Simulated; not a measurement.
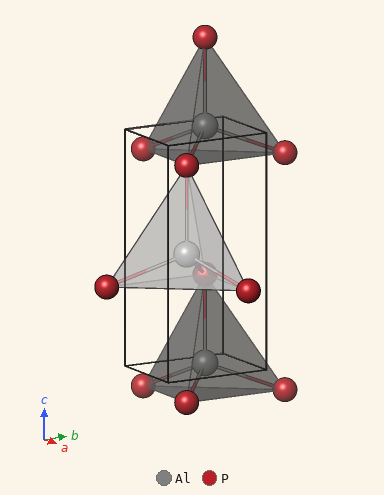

Polyhedral drawing of the structure, looking slightly off an axis. One conventional unit cell is framed, with atoms on its boundary repeated. A few atoms beyond the faces are included.

AlP, space group P6_3mc (No. 186), a = 3.75 Å, b = 3.75 Å, c = 6.16 Å, α = 90.00°, β = 90.00°, γ = 120.00°.

Level of theory and settings: DFT LDA, scalar-relativistic, plane waves, PAW, 420 eV cutoff, k-grid 12×12×6, no spin polarisation.

Does the calculation give a band gap?

A semiconductor at this level, with a gap of 1.71 eV on the k-mesh (the true edges may lie between mesh points, so the gap can be somewhat smaller).

It goes back to a structure listed in the Materials Project. It was relaxed with the program, DFT LDA, scalar-relativistic, plane waves, PAW under a constraint or pressure on the cell, so some stress remains.

At this level of theory the cell isn't at rest (compressed, at 7 GPa), so its distances can differ from those at equilibrium, the more so the softer the solid.

Run time: the LDA cell relaxation behind this (4 atoms in its input) took 48 s on one thread of AMD EPYC 7571, with a peak memory of 0.43 GiB. Command: `dft run input.yaml --threads 1 --pin off --max-ram 3072MiB --backend cpu --events-out ev --progress --plain --runs-dir out`. The host was shared with other jobs. The program was a development build.
